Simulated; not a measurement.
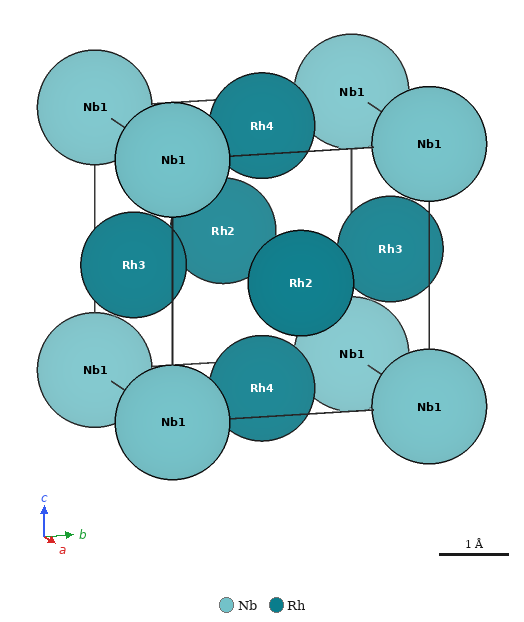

The input geometry (spheres-only view of the cell of the calculation, seen slightly off an axis; atoms are numbered from 1 in the order of the input).

# NbRh₃: geometry relaxation (part 1 of 2)

- system: NbRh₃ (4 atoms in the cell)
- method: DFT PBE, scalar-relativistic, plane waves, PAW, no spin polarisation

The structure derives from an entry of the Crystallography Open Database. It belongs to a series of runs on one base structure; here: structure reported for this formula (Pm-3m, No. 221). Figures and captions count atoms from 1; the log counts them from 0 in places.

## Output
```
Engine: dft, x86_64-unknown-linux-gnu
Pseudopotentials: kind: paw
Pseudopotential: Nb, paw, valence charge 13, recommended cutoff 420 eV (normal), Nb.paw
Pseudopotential: Rh, paw, valence charge 17, recommended cutoff 420 eV (normal), Rh.paw
Functional definition: PBE
  parameter kappa = 0.804
  parameter beta = 0.06672455060314922
  exchange = pbe_x(kappa = kappa, mu = beta*pi^2/3)
  correlation = pbe_c(beta = beta)
Crystal: 4 atoms, lattice volume = 58.897 Å³
Basis set: ecut = 420 eV, 1189 PW (Γ), exchange–correlation on 54×54×54 points (8 copies of the dense FFT grid, shifted against one another)
Bands: 39, of which v1, the nominal top of the filled ones, is band 32 counted from 1 (31 counted from 0)
Symmetry: 48 space group operations
Space group: Pm-3m (ITA 221), of the structure as read, at distance tolerance 3.9e-5 Å
k-points: 84 of 1728
Non-local potential: Nb, projectors of the file, l = 0: 3, l = 1: 2, l = 2: 2, l = 3: 1
Non-local potential: Rh, projectors of the file, l = 0: 3, l = 1: 2, l = 2: 2, l = 3: 1
PAW form: soft (Blöchl's): semilocal exchange-correlation on the pseudo side does not see the compensation charge
PAW one-centre angular grid: Nb, 590 points (default); XC on 64 Gauss nodes
PAW one-centre angular grid: Rh, 590 points (default); XC on 64 Gauss nodes
Initial density: superposition of atomic densities (neutral atoms: chi_scale 0, normalization atom), corrected by the library's trained network
Initial wavefunctions: pseudopotential atomic-orbital guess
Functional: x = pbe(κ = 0.804, μ = 0.2195149727645171), c = pbe(β = 0.06672455060314922)
SCF iter   1: F=—  HF=-23763.093906 eV  |F-HF|=—  |Δ(HF+E_count)|=         —  Δρ=3.10e-3  dr2=5.18e-3  ethr=1.77e-3  ⟨swp⟩=5.3  Hψ=10965  notcnv=0
preconditioner: auto → Kerker (q_TF=auto, 2.766 Å⁻¹)  [metal: Δε(μ)=0.012 eV  Ē_g=5.311 eV  σ=0.100 eV  W_gap=0.06  n_scr=18 (ndim 8)  ℏωp=27.4 eV  f_vac=0.000  D(μ)=2.24/eV (n_scr^D=18)]
SCF iter   2: F=—  HF=-23763.095996 eV  |F-HF|=—  |Δ(HF+E_count)|=   2.09e-3  Δρ=1.56e-3  dr2=1.18e-3  ethr=8.10e-6  ⟨swp⟩=1.8  Hψ=4726  notcnv=0
SCF iter   3: F=—  HF=-23763.096187 eV  |F-HF|=—  |Δ(HF+E_count)|=   1.90e-4  Δρ=2.95e-4  dr2=6.02e-5  ethr=1.85e-6  ⟨swp⟩=1.5  Hψ=3421  notcnv=0
SCF iter   4: F=—  HF=-23763.096201 eV  |F-HF|=—  |Δ(HF+E_count)|=   1.44e-5  Δρ=6.73e-5  dr2=1.30e-6  ethr=9.40e-8  ⟨swp⟩=2.0  Hψ=3934  notcnv=0
iter 5 did not close the SCF: its close was put off for the readings that it lacked (scf_convergence_deferred on its scf_iter line)
SCF iter   5: F=-23763.096201 eV  HF=-23763.096201 eV  |F-HF|=1.78e-8  |Δ(HF+E_count)|=   1.24e-7  Δρ=1.24e-5  dr2=5.97e-8  ethr=2.04e-9  ⟨swp⟩=2.4  Hψ=5397  notcnv=0
SCF iter   6: F=-23763.096201 eV  HF=-23763.096201 eV  |F-HF|=1.87e-9  |Δ(HF+E_count)|=  9.31e-10  Δρ=3.60e-6  dr2=4.19e-9  ethr=9.33e-11  ⟨swp⟩=8.4  Hψ=19243  notcnv=0
SCF 1 converged in 6 iterations: F = -23763.096201 eV  dr2 = 4.19e-9
  greatest PAW one-centre occupation: 1.000 electrons in one spin orbital (limit 2), on the Rh atom at site 3 (counted from 0), in its partial waves of l = 0
relax step   1: F+E_penalty+E_count = -23763.09620120 eV  Δ(F+E_penalty+E_count) = +0.000e0 eV  max|allowed force component| = 5.742e-29 eV/Å  Δτ_max = 0.0000 Å  P = +0.167 GPa  Ω = 58.897 Å³  (6 SCF iters, dr2 threshold 1.00e-7 eV, accepted)
Crystal: 4 atoms, lattice volume = 58.991 Å³
Initial density: handed on by an earlier stage of this run
Initial wavefunctions: those handed on with the density
iter 1 solved again at ethr=1.85e-7 eV; its pass at ethr=3.10e-3 eV (dr2=1.18e-4 eV) is discarded
SCF iter   1: F=—  HF=-23763.096131 eV  |F-HF|=—  |Δ(HF+E_count)|=         —  Δρ=3.41e-4  dr2=1.24e-4  ethr=1.85e-7  ⟨swp⟩=2.8  Hψ=12938  notcnv=0
preconditioner: auto → Kerker (q_TF=auto, 2.766 Å⁻¹)  [metal: Δε(μ)=0.009 eV  Ē_g=5.291 eV  σ=0.100 eV  W_gap=0.05  n_scr=18 (ndim 8)  ℏωp=27.3 eV  f_vac=0.000  D(μ)=2.25/eV (n_scr^D=18)]
SCF iter   2: F=—  HF=-23763.096124 eV  |F-HF|=—  |Δ(HF+E_count)|=   7.17e-6  Δρ=1.64e-4  dr2=3.16e-5  ethr=1.85e-7  ⟨swp⟩=1.0  Hψ=3279  notcnv=0
SCF iter   3: F=—  HF=-23763.096127 eV  |F-HF|=—  |Δ(HF+E_count)|=   3.02e-6  Δρ=2.33e-5  dr2=4.35e-7  ethr=4.94e-8  ⟨swp⟩=1.2  Hψ=3339  notcnv=0
iter 4 did not close the SCF: its close was put off for the readings that it lacked (scf_convergence_deferred on its scf_iter line)
SCF iter   4: F=-23763.096127 eV  HF=-23763.096127 eV  |F-HF|=4.21e-9  |Δ(HF+E_count)|=   1.07e-8  Δρ=3.91e-6  dr2=9.81e-9  ethr=6.80e-10  ⟨swp⟩=2.1  Hψ=4533  notcnv=0
iter 5 did not close the SCF: its close was put off for the readings that it lacked (scf_convergence_deferred on its scf_iter line)
SCF iter   5: F=-23763.096127 eV  HF=-23763.096127 eV  |F-HF|=1.05e-9  |Δ(HF+E_count)|=  1.46e-10  Δρ=1.19e-6  dr2=1.42e-9  ethr=1.53e-11  ⟨swp⟩=2.3  Hψ=5542  notcnv=0
SCF iter   6: F=-23763.096127 eV  HF=-23763.096127 eV  |F-HF|=3.27e-11  |Δ(HF+E_count)|=  1.78e-10  Δρ=3.35e-7  dr2=6.52e-11  ethr=2.21e-12  ⟨swp⟩=4.4  Hψ=15447  notcnv=0
SCF 2 converged in 6 iterations: F = -23763.096127 eV  dr2 = 6.52e-11
relax step   2: F+E_penalty+E_count = -23763.09612690 eV  Δ(F+E_penalty+E_count) = +7.430e-5 eV  max|allowed force component| = 1.626e-28 eV/Å  Δτ_max = 0.0000 Å  P = -0.234 GPa  Ω = 58.991 Å³  energy of the carried Pulay correction = -5.469e-5 eV  (6 SCF iters, dr2 threshold 7.00e-8 eV, rejected (line search))
Crystal: 4 atoms, lattice volume = 58.936 Å³
iter 1 solved again at ethr=6.35e-8 eV; its pass at ethr=3.10e-3 eV (dr2=4.06e-5 eV) is discarded
SCF iter   1: F=—  HF=-23763.096195 eV  |F-HF|=—  |Δ(HF+E_count)|=         —  Δρ=1.99e-4  dr2=4.24e-5  ethr=6.35e-8  ⟨swp⟩=2.8  Hψ=12935  notcnv=0
preconditioner: auto → Kerker (q_TF=auto, 2.766 Å⁻¹)  [metal: Δε(μ)=0.009 eV  Ē_g=5.295 eV  σ=0.100 eV  W_gap=0.05  n_scr=18 (ndim 8)  ℏωp=27.4 eV  f_vac=0.000  D(μ)=2.25/eV (n_scr^D=18)]
SCF iter   2: F=—  HF=-23763.096205 eV  |F-HF|=—  |Δ(HF+E_count)|=   9.60e-6  Δρ=9.63e-5  dr2=1.08e-5  ethr=6.35e-8  ⟨swp⟩=1.0  Hψ=3278  notcnv=0
SCF iter   3: F=—  HF=-23763.096199 eV  |F-HF|=—  |Δ(HF+E_count)|=   5.49e-6  Δρ=1.36e-5  dr2=1.49e-7  ethr=1.69e-8  ⟨swp⟩=1.2  Hψ=3340  notcnv=0
SCF iter   4: F=—  HF=-23763.096199 eV  |F-HF|=—  |Δ(HF+E_count)|=   3.58e-7  Δρ=2.32e-6  dr2=3.48e-9  ethr=2.32e-10  ⟨swp⟩=2.1  Hψ=4497  notcnv=0
SCF iter   5: F=—  HF=-23763.096199 eV  |F-HF|=—  |Δ(HF+E_count)|=  5.09e-11  Δρ=7.08e-7  dr2=5.00e-10  ethr=5.44e-12  ⟨swp⟩=2.2  Hψ=5437  notcnv=0
SCF iter   6: F=-23763.096199 eV  HF=-23763.096199 eV  |F-HF|=1.82e-11  |Δ(HF+E_count)|=  6.18e-11  Δρ=2.02e-7  dr2=2.36e-11  ethr=1.00e-12  ⟨swp⟩=4.7  Hψ=14338  notcnv=0
SCF 3 converged in 6 iterations: F = -23763.096199 eV  dr2 = 2.36e-11
relax step   3: F+E_penalty+E_count = -23763.09619881 eV  Δ(F+E_penalty+E_count) = +2.388e-6 eV  max|allowed force component| = 3.425e-29 eV/Å  Δτ_max = 0.0000 Å  P = -0.000 GPa  Ω = 58.936 Å³  energy of the carried Pulay correction = -2.281e-5 eV  (6 SCF iters, accepted)
Initial wavefunctions: pseudopotential atomic-orbital guess (no wavefunctions were taken with the density)
iter 1 solved again at ethr=1.10e-7 eV; its pass at ethr=3.10e-3 eV (dr2=7.05e-5 eV) is discarded
SCF iter   1: F=—  HF=-23763.096222 eV  |F-HF|=—  |Δ(HF+E_count)|=         —  Δρ=2.96e-6  dr2=1.02e-9  ethr=1.10e-7  ⟨swp⟩=3.0  Hψ=18666  notcnv=0
eigensolver tolerance schedule: the retry pair's looser diagonalisation over-reported the residual by 68796.41 of it (diagonalisation noise at an unbounded share of the residual, at the tolerance the schedule requests for it); recorded, not acted on — ethr = c·dr2/N_el stays at c = 1.0e-1
preconditioner: auto → Kerker (q_TF=auto, 2.766 Å⁻¹)  [metal: Δε(μ)=0.009 eV  Ē_g=5.296 eV  σ=0.100 eV  W_gap=0.05  n_scr=18 (ndim 8)  ℏωp=27.4 eV  f_vac=0.000  D(μ)=2.25/eV (n_scr^D=18)]
SCF iter   2: F=—  HF=-23763.096231 eV  |F-HF|=—  |Δ(HF+E_count)|=   8.83e-6  Δρ=1.04e-6  dr2=1.21e-10  ethr=1.60e-12  ⟨swp⟩=3.3  Hψ=8723  notcnv=0
SCF iter   3: F=—  HF=-23763.096231 eV  |F-HF|=—  |Δ(HF+E_count)|=  8.00e-11  Δρ=6.14e-7  dr2=4.39e-11  ethr=1.00e-12  ⟨swp⟩=1.0  Hψ=3276  notcnv=0
iter 4 did not close the SCF: its close was put off for the readings that it lacked (scf_convergence_deferred on its scf_iter line)
SCF iter   4: F=-23763.096231 eV  HF=-23763.096231 eV  |F-HF|=7.28e-12  |Δ(HF+E_count)|=  3.64e-11  Δρ=3.77e-8  dr2=7.37e-13  ethr=1.00e-12  ⟨swp⟩=1.0  Hψ=3276  notcnv=0
iter 5 did not close the SCF: its close was put off for the readings that it lacked (scf_convergence_deferred on its scf_iter line)
SCF iter   5: F=-23763.096231 eV  HF=-23763.096231 eV  |F-HF|=3.64e-12  |Δ(HF+E_count)|=  3.64e-12  Δρ=1.01e-8  dr2=1.07e-13  ethr=1.00e-12  ⟨swp⟩=1.0  Hψ=3276  notcnv=0
iter 6 did not close the SCF: its close was put off for the readings that it lacked (scf_convergence_deferred on its scf_iter line)
SCF iter   6: F=-23763.096231 eV  HF=-23763.096231 eV  |F-HF|=7.28e-12  |Δ(HF+E_count)|=  3.64e-12  Δρ=3.54e-9  dr2=9.83e-15  ethr=1.00e-12  ⟨swp⟩=1.0  Hψ=3276  notcnv=0
iter 7 did not close the SCF: its close was put off for the readings that it lacked (scf_convergence_deferred on its scf_iter line)
SCF iter   7: F=-23763.096231 eV  HF=-23763.096231 eV  |F-HF|=7.28e-12  |Δ(HF+E_count)|=  1.09e-11  Δρ=1.85e-9  dr2=1.80e-15  ethr=1.00e-12  ⟨swp⟩=1.0  Hψ=3276  notcnv=0
SCF iter   8: F=-23763.096231 eV  HF=-23763.096231 eV  |F-HF|=0.00e0  |Δ(HF+E_count)|=  7.28e-12  Δρ=4.04e-10  dr2=6.91e-17  ethr=1.00e-12  ⟨swp⟩=2.0  Hψ=8001  notcnv=0
SCF 4 converged in 8 iterations: F = -23763.096231 eV  dr2 = 6.91e-17
  greatest PAW one-centre occupation: 1.000 electrons in one spin orbital (limit 2), on the Rh atom at site 1 (counted from 0), in its partial waves of l = 0
relax step   4: F+E_penalty+E_count = -23763.09623059 eV  Δ(F+E_penalty+E_count) = -3.178e-5 eV  max|allowed force component| = 2.597e-29 eV/Å  Δτ_max = 0.0000 Å  P = -0.000 GPa  Ω = 58.936 Å³  stress off target by 4.09e-4 GPa  SCF on the basis re-selected at this cell (its energy is not comparable with the rows above)  (8 SCF iters)
```

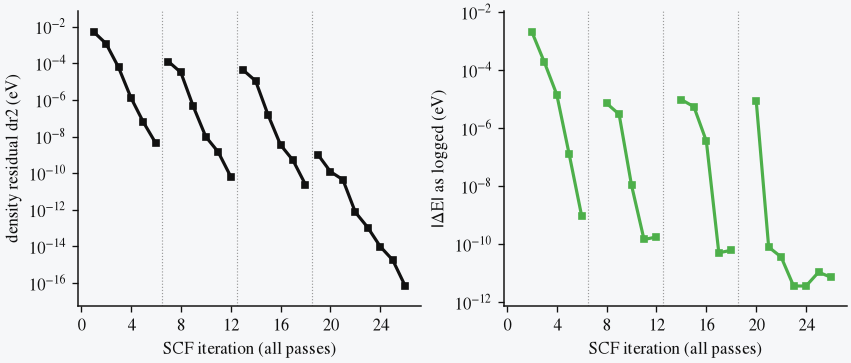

Convergence of the self-consistent field: density residual dr2 and size of the energy change against the SCF iteration. The dotted lines part the SCF passes of the relaxation: geometry steps, rejected trials and re-solves on a re-selected basis. The passes take 6, 6, 6 and 8 iterations.

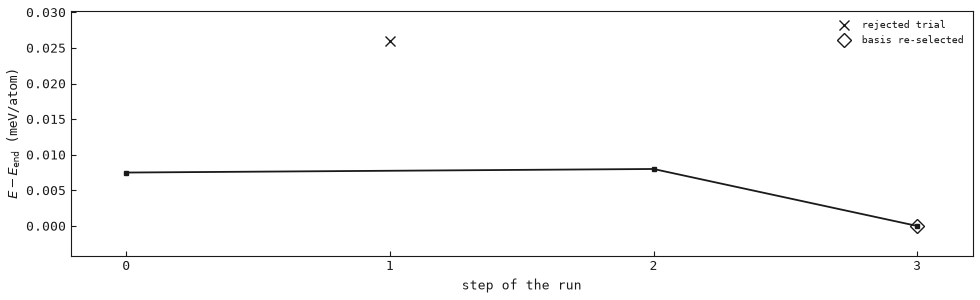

Progress of the relaxation, step by step (the first geometry is step 0 here and step 1 in the log). After 2 geometry steps the energy has risen by next to nothing (0.0 meV per atom). All forces vanish by symmetry, so only the cell relaxes. Pressure: 0.17 GPa at the start and 0.00 GPa at the end. The line search rejected the trial step at point 1 (counted from 0) and went back. The atoms keep their places relative to the cell (all moves are under 0.005 Å). The volume changes by +0.1 %, with a = b = c 3.891 → 3.892 Å (0.0 %). The space group stays Pm-3m (No. 221). A last SCF at the same geometry on a re-selected plane-wave basis shifts the energy by next to nothing (0.0 meV per atom).

```
basis re-selected at this cell: Δ(F+E_penalty+E_count) = -3.178e-5 eV, ΔP = -0.000 GPa vs the last step (what re-selecting the basis moved, of the pressure what is left beyond the Pulay correction that the steps carried, after the strain that the cell walked since its last selection, with what the two solves' SCF thresholds leave and, on support functions, any second-order correction that the steps lacked; it is no measure of the basis error at this ecutwfc). This SCF's stress stands 4.09e-4 GPa from its target on what of the cell is left free (relax.cell.stress_tol is 5.00e-2 GPa) and its largest allowed force component is 2.60e-29 eV/Å (relax.f_tol is 1.00e-2 eV/Å): within both
SCF converged after 8 iterations
Free energy (F): -23763.096231 eV
Harris-Foulkes:  -23763.096231 eV  (|F-HF|=0.00e0)
Internal energy: -23763.084989 eV  (E = F + TS)
E sigma→0 (E₀):  -23763.090610 eV
Entropy (-TS):   -0.011242 eV (-2.810 meV/atom)
Fermi energy:    21.189498 eV
```

Time and hardware: the PBE cell relaxation behind this (4 atoms in its input) took 31 s of wall time on one thread of Intel Xeon Platinum 8488C (Sapphire Rapids), with a peak memory of 0.48 GiB. Launch command: `dft run input.yaml --threads 1 --pin off --max-ram 2560MiB --backend cpu --events-out ev --progress --plain --runs-dir out`. The host was shared, and the program was a development build.
